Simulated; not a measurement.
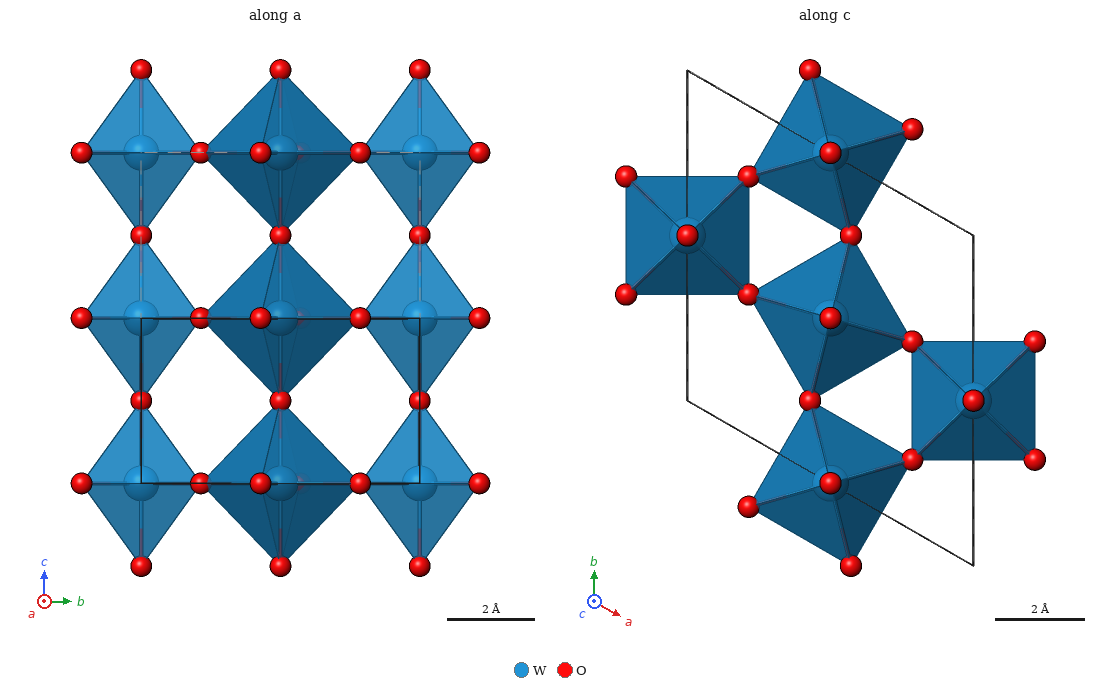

Drawn in the polyhedral manner and seen along the a axis and along the c axis. The structure is repeated 1×1×2 times; solid lines mark one conventional unit cell. Some atoms of the next cells are drawn as well.

WO3, space group P6/mmm (No. 191), a = 7.44 Å, b = 7.44 Å, c = 3.83 Å, α = 90.00°, β = 90.00°, γ = 120.00°.

Computational set-up: unnamed code, DFT PBE+U, scalar-relativistic, plane waves, PAW, 420 eV cutoff, k-grid 6×6×8, Gaussian smearing of 0.01 eV, U_eff = 6.20 eV on W d, no spin polarisation.

Predict the gap.

A semiconductor at this level, with a gap of 1.11 eV.

Under what pressure is the structure?

The computed pressure is 0.0 GPa, close to zero.

It goes back to a structure listed in the Materials Project. Earlier steps of the study, as a rule a relaxation of our own, may have changed the cell and positions, so they can lie some per cent off the listed ones. The program was used for an electronic-structure calculation on it.

Run time: a run of the calculation behind this (12 atoms in its input) took 38 s on 4 threads of AMD EPYC 7R43 (Zen 3), with a peak memory of 0.94 GiB. The host was shared, and the program was a development build.
